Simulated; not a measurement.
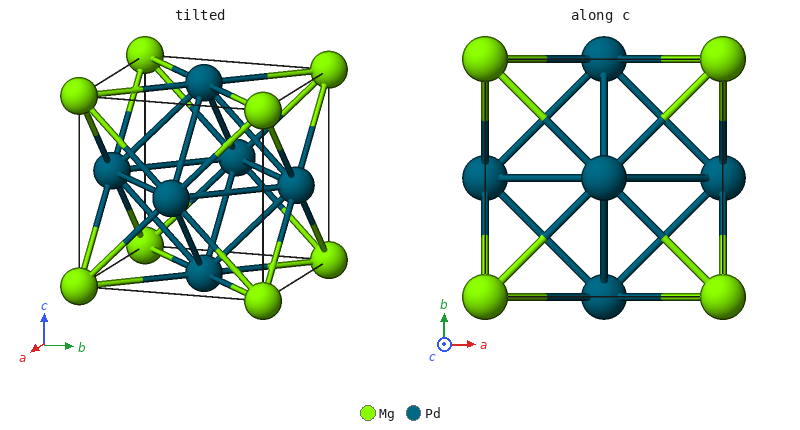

Crystal structure, ball-and-stick style, seen slightly off an axis and along the c axis. The wireframe shows the conventional unit cell.

MgPd₃, Cu₃Au (L1₂) type, space group Pm-3m (No. 221), a = 3.970 Å, b = 3.970 Å, c = 3.970 Å, α = 90.00°, β = 90.00°, γ = 90.00°. The structure was taken from a structure listed in the Materials Project. Earlier steps of the study may have refined or changed the cell and positions. The program was used for an electronic-structure calculation on it.

This one geometry was computed with an electronic-structure code (DFT, plane waves, PAW) at four levels of theory: r2SCAN, PBE with spin-orbit coupling, PBE and PBEsol.

> Which level gives the highest pressure at this volume, and what does that say about its equilibrium volume?

Highest: PBE with spin-orbit coupling (0.0 GPa) and PBE (0.0 GPa), which points to the largest equilibrium volume. Lowest, with the smallest volume: PBEsol (-6.5 GPa). Levels within 0.5 GPa of each other can't be told apart.

> How does the band gap change with the level of theory?

All levels give a metal.

> Collect the results in a table.

| level | cutoff (eV) | k-mesh of the run's cell | gap (eV) | pressure (GPa) |
| --- | --- | --- | --- | --- |
| r2SCAN | 500 | 10×10×10 | metal | -3.9 |
| PBE with spin-orbit coupling | 420 | 10×10×10 | metal | 0.0 |
| PBE | 420 | 10×10×10 | metal | 0.0 |
| PBEsol | 420 | 10×10×10 | metal | -6.5 |

Gaps are taken on the k-mesh, the band path or extra points of each run.

Wall time of the runs with 4 atoms in the input: PBE single point, 18 s; PBEsol single point, 19 s; r2SCAN single point, 25 s; PBE single point with spin-orbit coupling, 38 s. They ran on one thread (processor not recorded). Launch command: `dft run input.yaml --threads 1 --pin off --max-ram 2560MiB --backend cpu --events-out ev --progress --plain --runs-dir out`. Each time covers all that its run computed. The program was a development build.
